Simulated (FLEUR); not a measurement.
System: SnTe (space group Fm-3m).

Method: all-electron LAPW DFT, no spin polarisation; energies at scaled volumes of the given cell, shape and fractions fixed, counted from the fit's minimum, third-order Birch-Murnaghan fit (FLEUR MaX-R8.1 (later development tree)). All runs: no spin polarisation.

| setting | value |
| --- | --- |
| k mesh | 7×7×7 |
| occupations | Fermi–Dirac |
| smearing width | 0.05 eV |
| potentials | all electron |

Describe the result: the energy against volume, with one curve for each functional. The cases: r2SCAN; LDA.

The fitted equilibrium volumes, smallest first, are LDA 30.245, r2SCAN 32.359 Å³/atom. The fitted bulk moduli, smallest first, are r2SCAN 43.4, LDA 50.2 GPa.

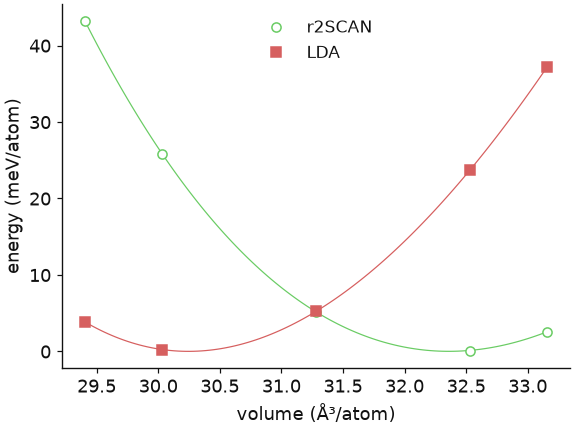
